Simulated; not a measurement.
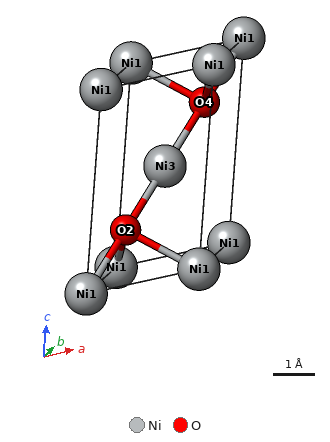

*The input geometry (ball-and-stick view of the reduced cell, seen slightly off an axis; atoms are numbered from 1 in the order of the input).*

Near neighbours in the crystal (not all of them lie inside the picture): Ni has 6 O at 2.09 Å; O has 6 Ni at 2.09 Å.

NiO: single-point calculation

System: NiO (Fm-3m, 4 atoms in the cell).
Method: DFT PBE+U, scalar-relativistic, plane waves, PAW, Ueff = 7 eV on Ni atom 1 d; Ueff = 7 eV on Ni atom 3 d, spin-polarised.

The structure derives from an entry of the Crystallography Open Database. It belongs to a series of runs on one base structure; here: from atoms, default search. Figures and captions count atoms from 1; the log counts them from 0 in places.

**Input file**
```yaml
crystal:
  lattice:
    - [0.0, 2.09130951, 2.09130951]
    - [2.09130951, 0.0, 2.09130951]
    - [4.18261902, 4.18261902, 0.0]
  atoms:
    - { symbol: Ni, position: [0.0, 0.0, 0.0], spin: 2.0 }
    - { symbol: O, position: [0.5, 0.5, 0.25] }
    - { symbol: Ni, position: [0.0, 0.0, 0.5], spin: -2.0 }
    - { symbol: O, position: [0.5, 0.5, 0.75] }
basis:
  ecutwfc: 420
  ecutrho_ratio: 4
kpoints:
  mp_grid: { grid: [8, 8, 8] }
hamiltonian:
  xc: pbe
  hubbard:
    sites: [{ site: 0, l: d, u_eff: 7.0 }, { site: 2, l: d, u_eff: 7.0 }]
scf:
  occupations: { method: gaussian, width: 0.05 }
output:
  forces: true
  stress: true
  eigenvalues: true
  populations: true
  hubbard: { sites: [{ site: 0, l: d }, { site: 2, l: d }] }
  write_density: true
  write_potential: true
  elf: true
  volumetric_format: npy
magnetization:
  spin_polarized: true
```

Launch command:
```bash
dft run input.yaml --threads 2 --pin off --max-ram 3072MiB --backend cpu --events-out ev --progress --plain --runs-dir out
```

**Log**
```
Ni: projections on atomic orbitals take those of the free atom [Ne] 3s2 3p6 3d8 4s2, of charge +0.00 (hamiltonian.pseudopotentials.projection_atoms); the dataset's partial waves leave at most 1.6e-6 of an orbital's norm unspanned inside its sphere
O: projections on atomic orbitals take those of the free atom [He] 2s2 2p4, of charge +0.00 (hamiltonian.pseudopotentials.projection_atoms); the dataset's partial waves leave at most 1.9e-8 of an orbital's norm unspanned inside its sphere
Engine: dft, aarch64-unknown-linux-gnu
Pseudopotentials: kind: paw
Pseudopotential: Ni, paw, valence charge 18, recommended cutoff 420 eV (normal), Ni.paw
Pseudopotential: O, paw, valence charge 6, recommended cutoff 420 eV (normal), O.paw
Functional definition: PBE
  parameter kappa = 0.804
  parameter beta = 0.06672455060314922
  exchange = pbe_x(kappa = kappa, mu = beta*pi^2/3)
  correlation = pbe_c(beta = beta)
Crystal: 4 atoms, lattice volume = 36.586 Å³
Basis set: ecut = 420 eV, 707 PW (Γ), exchange–correlation on 40×40×80 points (8 copies of the dense FFT grid, shifted against one another)
Bands: 32, of which v1, the nominal top of the filled ones, is band 24 counted from 1 (23 counted from 0)
Symmetry: 12 space group operations
Space group: R-3m (ITA 166), of the structure as read, at distance tolerance 3.3e-5 Å
Magnetic group: BNS 166.102 (UNI 1332), of the structure as read, at distance tolerance 3.3e-5 Å
k-points: 65 of 512
Non-local potential: Ni, projectors of the file, l = 0: 3, l = 1: 2, l = 2: 3, l = 3: 1
Non-local potential: O, projectors of the file, l = 0: 2, l = 1: 2, l = 2: 1
PAW form: soft (Blöchl's): semilocal exchange-correlation on the pseudo side does not see the compensation charge
PAW one-centre angular grid: Ni, 590 points (default); XC on 64 Gauss nodes
PAW one-centre angular grid: O, 110 points (default); XC on 64 Gauss nodes
Initial density: superposition of atomic densities (chi_scale 0.1, normalization cell, long waves kept (reshape's long-wave potential 0.00 eV rms))
Starting moments: Σ|m| = 4 μB on 2 of 4 sites
Starting magnetic order: antiferromagnet; a translation exchanges its spin sublattices: spin-degenerate at every k-point
Initial wavefunctions: pseudopotential atomic-orbital guess
Functional: x = pbe(κ = 0.804, μ = 0.2195149727645171), c = pbe(β = 0.06672455060314922)
SCF iter   1: F=—  HF=-12810.809117 eV  |F-HF|=—  |Δ(HF+E_count)|=         —  Δρ=2.86e-1 (↑2.86e-1 ↓2.86e-1)  dr2=6.31e1  dr2_m=8.74e0  M=0.000 μB ∫|m|=1.009 μB  β_m=0.30  ethr=3.10e-3  ⟨swp⟩=5.4  Hψ=7542  notcnv=0  defer=18
preconditioner: auto → Kerker (q_TF=auto, 2.855 Å⁻¹)  [metal: Δε(μ)=0.014 eV  Ē_g=15.043 eV  σ=0.050 eV  W_gap=0.16  n_scr=16 (ndim 8)  ℏωp=34.7 eV  f_vac=0.000  D(μ)=3.50/eV (n_scr^D=36)]
spin=Collinear: Kerker preconditioning applied to the charge; magnetization (m = ρ↑ − ρ↓) channel mixes plain (no charge-response kernel on spin).
SCF iter   2: F=—  HF=-12804.779782 eV  |F-HF|=—  |Δ(HF+E_count)|=    6.03e0  Δρ=6.18e-2 (↑6.18e-2 ↓6.18e-2)  dr2=9.23e-1  dr2_m=4.37e-1  M=0.000 μB ∫|m|=2.901 μB  β_m=1.00  ethr=3.10e-3  ⟨swp⟩=4.0  Hψ=5194  notcnv=0  defer=186
preconditioner: auto → none  [insulator: Δε(μ)=0.704 eV  Ē_g=14.021 eV  σ=0.050 eV  W_gap=1.00  n_scr=16 (ndim 8)  ℏωp=34.7 eV  f_vac=0.000  D(μ)=0.00/eV (n_scr^D=0)  ε∞_Penn≈7.1]
SCF iter   3: F=—  HF=-12806.075310 eV  |F-HF|=—  |Δ(HF+E_count)|=    1.30e0  Δρ=3.92e-2 (↑3.92e-2 ↓3.92e-2)  dr2=4.42e-1  dr2_m=8.68e-2  M=0.000 μB ∫|m|=3.180 μB  β_m=1.00  ethr=1.92e-3  ⟨swp⟩=3.9  Hψ=4597  notcnv=0  defer=215
SCF iter   4: F=—  HF=-12807.319256 eV  |F-HF|=—  |Δ(HF+E_count)|=    1.24e0  Δρ=1.56e-2 (↑1.56e-2 ↓1.56e-2)  dr2=1.60e-1  dr2_m=5.35e-3  M=0.000 μB ∫|m|=3.229 μB  β_m=1.00  ethr=9.22e-4  ⟨swp⟩=3.1  Hψ=4515  notcnv=0  defer=218
SCF iter   5: F=—  HF=-12808.079426 eV  |F-HF|=—  |Δ(HF+E_count)|=   7.60e-1  Δρ=2.05e-2 (↑2.05e-2 ↓2.05e-2)  dr2=1.96e-1  dr2_m=6.57e-2  M=0.000 μB ∫|m|=3.434 μB  β_m=1.00  ethr=3.34e-4  ⟨swp⟩=3.2  Hψ=3514  notcnv=0  defer=221
SCF iter   6: F=—  HF=-12808.604605 eV  |F-HF|=—  |Δ(HF+E_count)|=   5.25e-1  Δρ=1.43e-2 (↑1.43e-2 ↓1.43e-2)  dr2=2.04e-1  dr2_m=1.05e-2  M=0.000 μB ∫|m|=3.512 μB  β_m=1.00  ethr=3.34e-4  ⟨swp⟩=2.0  Hψ=2752  notcnv=0  defer=221
SCF iter   7: F=—  HF=-12808.903606 eV  |F-HF|=—  |Δ(HF+E_count)|=   2.99e-1  Δρ=6.66e-3 (↑6.66e-3 ↓6.66e-3)  dr2=5.09e-2  dr2_m=1.41e-3  M=0.000 μB ∫|m|=3.534 μB  β_m=0.30  ethr=3.34e-4  ⟨swp⟩=2.2  Hψ=2826  notcnv=0  defer=221
Mixer restart at iter 7: flushing history
spin-set hold released at iteration 7 (site moments contracting): the magnetisation degrees of freedom join the quasi-Newton model from the next iteration; the mixer history was flushed
SCF iter   8: F=—  HF=-12809.097399 eV  |F-HF|=—  |Δ(HF+E_count)|=   1.94e-1  Δρ=3.12e-3 (↑3.12e-3 ↓3.12e-3)  dr2=2.39e-3  dr2_m=2.08e-3  M=0.000 μB ∫|m|=3.544 μB  β_m=0.58  ethr=1.06e-4  ⟨swp⟩=2.0  Hψ=3601  notcnv=0  defer=224
SCF iter   9: F=—  HF=-12809.381908 eV  |F-HF|=—  |Δ(HF+E_count)|=   2.85e-1  Δρ=1.56e-2 (↑1.56e-2 ↓1.56e-2)  dr2=2.19e-1  dr2_m=1.61e-2  M=0.000 μB ∫|m|=3.650 μB  β_m=0.58  ethr=4.99e-6  ⟨swp⟩=3.0  Hψ=4195  notcnv=0  defer=224
SCF iter  10: F=—  HF=-12809.353103 eV  |F-HF|=—  |Δ(HF+E_count)|=   2.88e-2  Δρ=3.10e-3 (↑3.10e-3 ↓3.10e-3)  dr2=1.03e-3  dr2_m=2.83e-3  M=0.000 μB ∫|m|=3.636 μB  β_m=0.79  ethr=4.99e-6  ⟨swp⟩=3.0  Hψ=4712  notcnv=0  defer=224
SCF iter  11: F=—  HF=-12809.354716 eV  |F-HF|=—  |Δ(HF+E_count)|=   1.61e-3  Δρ=1.27e-3 (↑1.27e-3 ↓1.27e-3)  dr2=1.25e-3  dr2_m=3.34e-5  M=0.000 μB ∫|m|=3.636 μB  β_m=0.60  ethr=2.15e-6  ⟨swp⟩=2.0  Hψ=4184  notcnv=0  defer=224
SCF iter  12: F=—  HF=-12809.354239 eV  |F-HF|=—  |Δ(HF+E_count)|=   4.77e-4  Δρ=1.39e-4 (↑1.39e-4 ↓1.39e-4)  dr2=5.59e-6  dr2_m=3.67e-6  M=0.000 μB ∫|m|=3.635 μB  β_m=0.80  ethr=2.15e-6  ⟨swp⟩=2.0  Hψ=3019  notcnv=0  defer=224
SCF iter  13: F=—  HF=-12809.354249 eV  |F-HF|=—  |Δ(HF+E_count)|=   9.82e-6  Δρ=9.01e-5 (↑9.01e-5 ↓9.01e-5)  dr2=9.92e-7  dr2_m=1.53e-6  M=0.000 μB ∫|m|=3.636 μB  β_m=0.90  ethr=1.17e-8  ⟨swp⟩=2.2  Hψ=3236  notcnv=0  defer=224
SCF iter  14: F=—  HF=-12809.354260 eV  |F-HF|=—  |Δ(HF+E_count)|=   1.18e-5  Δρ=3.84e-5 (↑3.84e-5 ↓3.84e-5)  dr2=1.47e-7  dr2_m=3.15e-7  M=0.000 μB ∫|m|=3.635 μB  β_m=0.95  ethr=2.07e-9  ⟨swp⟩=2.0  Hψ=3416  notcnv=0  defer=224
SCF iter  15: F=-12809.354262 eV  HF=-12809.354262 eV  |F-HF|=5.02e-9  |Δ(HF+E_count)|=   2.00e-6  Δρ=5.63e-6 (↑5.63e-6 ↓5.63e-6)  dr2=6.29e-9  dr2_m=8.72e-9  M=0.000 μB ∫|m|=3.635 μB  ethr=2.08e-10  ⟨swp⟩=13.6  Hψ=16260  notcnv=0
SCF 1 converged in 15 iterations: F = -12809.354262 eV  dr2 = 6.29e-9
  greatest PAW one-centre occupation: 1.002 electrons in one spin orbital (limit 2), on the Ni atom at site 2 (counted from 0), in its partial waves of l = 1
Symmetry: 4 space group operations
k-points: 150 of 512
Initial density: read from a saved state, or passed on in memory by an earlier SCF of this step, an earlier step, the calling program or the single point that the run made first
Starting moments: Σ|m| = 4 μB on 2 of 4 sites; this step starts from the density that it was given
Initial wavefunctions: those read from a saved state, or passed on in memory by an earlier step or the calling program
the translation (0, 0, 0.5) carries every atom to within crystal.symmetry.tolerance of an atom of its element with the starting moment reversed, but both spin channels are solved: the run starts from a saved state that isn't shown to keep it, or this solve from the single point that its walk made first
iter 1 solved again at ethr=1.31e-11 eV; its pass at ethr=2.08e-6 eV (dr2=6.29e-9 eV) is discarded
SCF iter   1: F=—  HF=-12809.354262 eV  |F-HF|=—  |Δ(HF+E_count)|=         —  Δρ=5.63e-6 (↑5.63e-6 ↓5.63e-6)  dr2=6.29e-9  dr2_m=8.72e-9  M=0.000 μB ∫|m|=3.635 μB  ethr=1.31e-11  ⟨swp⟩=1.0  Hψ=43284  notcnv=0
preconditioner: auto → none  [insulator: Δε(μ)=3.134 eV  Ē_g=15.269 eV  σ=0.050 eV  W_gap=1.00  n_scr=16 (ndim 8)  ℏωp=34.7 eV  f_vac=0.000  D(μ)=0.00/eV (n_scr^D=0)  ε∞_Penn≈6.2]
SCF converged after 15 iterations
Magnetization: 0.0000 μB (24.0000 up, 24.0000 down)
Absolute magnetization: 3.6330 μB (∫|ρ↑−ρ↓|, with the PAW one-centre terms)
Spin contamination: 1.9380 ħ² per cell (⟨S²⟩ above its minimum at these occupations)
Per-site moments (μB) at R_I (Å): [(1.6900463326397284, 0.8626651728749998), (4.005597849866787e-18, 0.862665172875), (-1.6900463326397288, 0.862665172875), (1.5118153617539973e-17, 0.8626651728749998)]
Free energy (F): -12809.354262 eV
Harris-Foulkes:  -12809.354262 eV  (|F-HF|=5.02e-9)
Internal energy: -12809.354262 eV  (E = F + TS)
E sigma→0 (E₀):  -12809.354262 eV
Fermi energy:    14.514470 eV
--- Per-component energies (eV) ---
  E_band       = -724.401464
  E_kinetic    = 900.470310
  E_local      = -7989.275315  (includes V_loc(G=0)·N_el)
  E_nonlocal   = 1380.107085
  E_hartree    = 3281.210316
  E_xc         = -312.449839
  E_vxc        = -400.786921  (∫ρ·V_xc dr)
  E_hubbard    = 1.814215  (on-site DFT+U / exact-exchange correction)
  E_vhub       = -54.173139  (the Hubbard potential's part of the band-sum identity)
  E_paw        = -3578.472003  (= ΣΔE_a)
  E_vpaw       = -1123.175186  (= ΣTr[D̂ρ^β])
  E_aug_tail   = 0.005770  (compensation charges beyond the density's cutoff)
  E_ewald      = -6492.764802
  E_smearing   = -0.000000  (= −TS)
  E_closure    = -0.000000  (closes the sum)
  Σ components = -12809.354262   (vs F -12809.354262, Δ=0.00e0)
--- Forces (eV/Å), atoms counted from 1 ---
  atom   1  Ni    -0.00000000     0.00000000     0.00000000
  atom   2  O     -0.00000000    -0.00000000     0.00000000
  atom   3  Ni     0.00000000    -0.00000000    -0.00000000
  atom   4  O      0.00000000     0.00000000    -0.00000000
  max |Σ_I F_I| component: 1.26e-28 eV/Å
--- Stress (GPa, compression-positive) ---
       10.817555      -0.088589       0.088589
       -0.088589      10.817555       0.088589
        0.088589       0.088589      10.817555
  P = ⅓ Tr σ = 10.8176 GPa (108.176 kbar)
--- Band table (eV; the first three rows and the last of 130) ---
  k-point 0 ↑: bands = ["-90.8510", "-88.6357", "-51.2242", "-51.2113", "-51.2113", "-49.0627", "-49.0488", "-49.0488", "-5.4076", "-3.9405", "5.4602", "6.2589", "6.2589", "7.8647", "7.8647", "8.1044", "8.9333", "8.9333", "10.5039", "12.0601", "12.0601", "12.0636", "12.1540", "12.1540", "16.0810", "17.4798", "17.4798", "20.0178", "24.7001", "28.3788", "28.3788", "32.0666"]
  k-point 1 ↑: bands = ["-90.8509", "-88.6356", "-51.2242", "-51.2113", "-51.2113", "-49.0627", "-49.0488", "-49.0488", "-5.3607", "-4.0086", "5.5846", "6.2690", "6.2690", "7.8736", "7.8736", "8.0624", "8.9054", "8.9054", "10.4757", "11.8050", "11.8301", "11.8301", "12.4084", "12.4084", "16.4047", "17.4533", "17.4533", "20.0089", "24.7568", "28.5409", "28.5409", "30.9692"]
  k-point 2 ↑: bands = ["-90.8508", "-88.6354", "-51.2242", "-51.2113", "-51.2113", "-49.0628", "-49.0488", "-49.0488", "-5.2242", "-4.1954", "5.9341", "6.2938", "6.2938", "7.8968", "7.8968", "7.9182", "8.8360", "8.8360", "10.4036", "11.2684", "11.6174", "11.6174", "12.6805", "12.6805", "17.1614", "17.3885", "17.3885", "19.8981", "25.0063", "29.0078", "29.0078", "29.3947"]
  k-point 64 ↓: bands = ["-90.8488", "-88.6332", "-51.2292", "-51.2236", "-51.2210", "-49.0691", "-49.0626", "-49.0594", "-3.9562", "-3.8479", "6.1235", "6.3516", "6.9245", "7.2582", "7.3022", "7.5350", "8.7755", "9.0212", "10.0708", "10.2633", "10.7621", "11.0124", "11.4721", "11.8430", "17.2447", "17.5001", "23.2450", "23.4063", "23.9292", "24.0229", "25.2458", "25.2848"]
Occupation matrices written to [file]
--- Löwdin populations: 4 sites ---
  site symbol       q [e]    m [muB]
     0     Ni     16.7931     1.6904
     1      O      7.0865     0.0000
     2     Ni     16.7931    -1.6904
     3      O      7.0865     0.0000
  spilling = 0.005016 (of n_electrons = 48.000000)
--- Occupation matrices: 2 shells (run DFT+U table (all-electron-ortho-atomic); ε = 4.56e-3) ---
  Ni0 d_3D: site group Oh (m-3m); on the run's cell D3d (-3m)
  Ni0 d_3D up     Tr n = 4.9873  λ = 0.995 0.995 0.999 0.999 0.999  [5× z2 0.20 (T2g 0.60) T2g(0.60)/Eg(0.80)]
  Ni0 d_3D dn     Tr n = 3.2700  λ = 0.139 0.139 0.997 0.997 0.997  [2× z2 0.50 (Eg 1.00) Eg(1.00)/Eg(1.00) | 3× xz 0.33 (T2g 1.00) T2g(1.00)/Eg(0.67)]
  Ni2 d_3D: site group Oh (m-3m); on the run's cell D3d (-3m)
  Ni2 d_3D up     Tr n = 3.2700  λ = 0.139 0.139 0.997 0.997 0.997  [2× z2 0.50 (Eg 1.00) Eg(1.00)/Eg(1.00) | 3× xz 0.33 (T2g 1.00) T2g(1.00)/Eg(0.67)]
  Ni2 d_3D dn     Tr n = 4.9873  λ = 0.995 0.995 0.999 0.999 0.999  [5× z2 0.20 (T2g 0.60) T2g(0.60)/Eg(0.80)]
  Tr n, λ and their labels are of the run-group-symmetrised matrices; stabiliser: 24 of 48 elements of G0×{1,Θ} (closed), max defect 3.3e-15 at τ = 9.7e-4
```

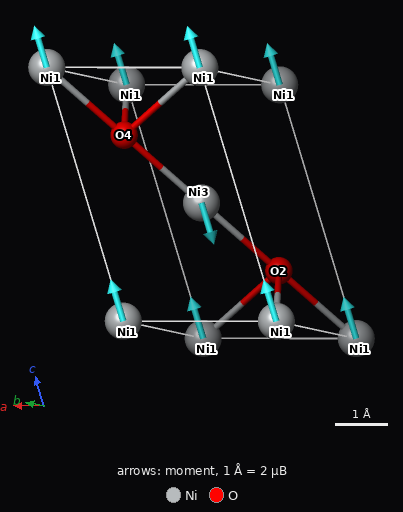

*Magnetic moments of the sites as teal arrows (ball-and-stick view of the reduced cell, seen at an oblique angle; atoms are numbered from 1 in the order of the input); small moments hardly show. The run is collinear, so the axis drawn is arbitrary.*

Site moments: Ni3 (−1.69 μB); Ni1 (1.69 μB). They are counted near the atoms and needn't add up to the moment of the cell.

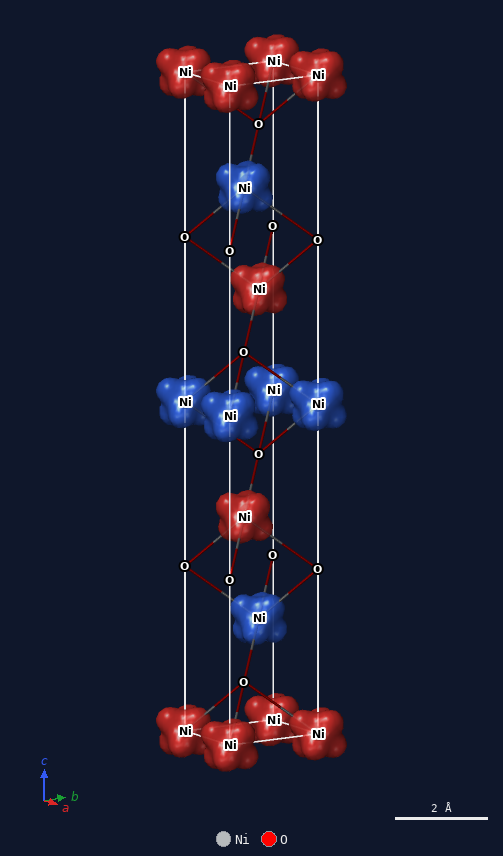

*Isosurfaces of the spin density at +0.5 (red) and −0.5 e/Å³ (blue), seen slightly off an axis. Sticks mark near contacts. The outline is the cell set on symmetry axes of the magnetic structure.*

The cell of the calculation (4 atoms) carries 0.0 μB net. The plotted fields are those of the smooth pseudo-waves, so they aren't physical inside the PAW spheres.

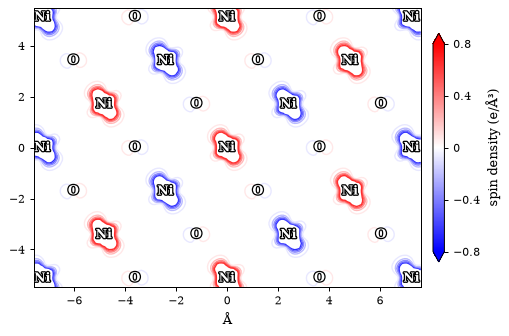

*Spin density (up minus down) on the (110) plane of the conventional cell of the magnetic structure.*

The plane passes through Ni and O nuclei. The cell of the calculation (4 atoms) carries 0.0 μB net.

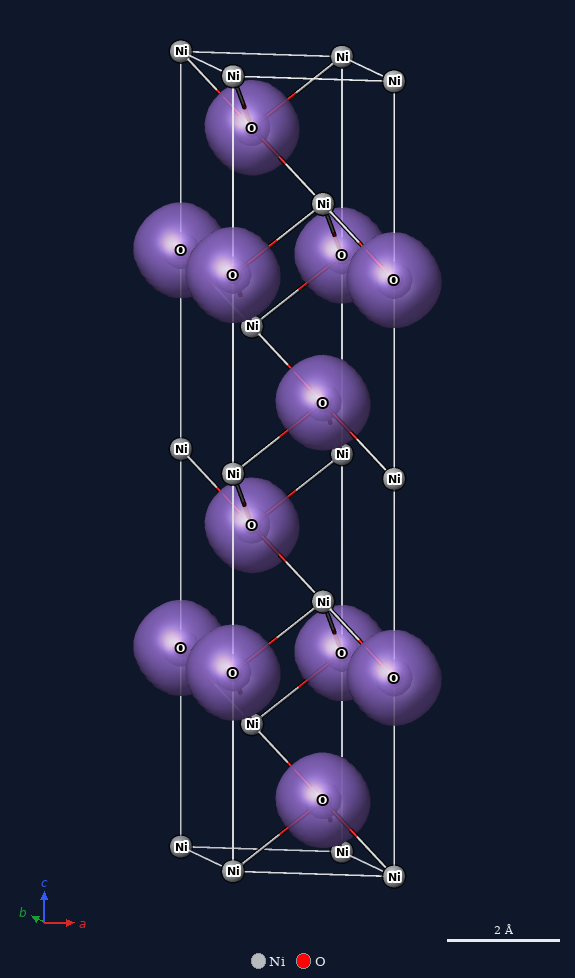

*Isosurface of the electron localisation function at 0.65 (purple), seen slightly off an axis. Only the valence region is drawn (cores and ρ < 0.01 e/Å³ removed). Sticks mark near contacts. The outline is the cell set on symmetry axes of the magnetic structure.*

Along the contacts the grid gives the following. Ni–O (2.09 Å): the ELF is about 0.15 at the midpoint.

**Results in brief**

```json
{"quantity": "outcome", "value": "converged"}
{"quantity": "space group (tolerance 0.01 Å)", "value": "Fm-3m (225)"}
{"quantity": "electrons treated", "value": "48"}
{"quantity": "free energy", "value": "−12809.3543 eV"}
{"quantity": "Fermi energy", "value": "14.514 eV"}
{"quantity": "gap on the k-point mesh", "value": "3.13 eV"}
{"quantity": "net moment of the cell", "value": "0.00 μB"}
{"quantity": "integrated absolute moment", "value": "3.63 μB"}
{"quantity": "pressure", "value": "10.82 GPa"}
{"quantity": "largest force (length of the vector)", "value": "under 0.001 eV/Å"}
{"quantity": "hardware", "value": "2 threads of Arm Neoverse V2, 24 GiB of memory available, shared host"}
{"quantity": "wall time", "value": "12 s (CPU time 23 s)"}
{"quantity": "peak memory", "value": "0.84 GiB"}
```

**Notes**

The cell is under a pressure of 10.8 GPa at this level, so it is not at its volume of zero pressure.
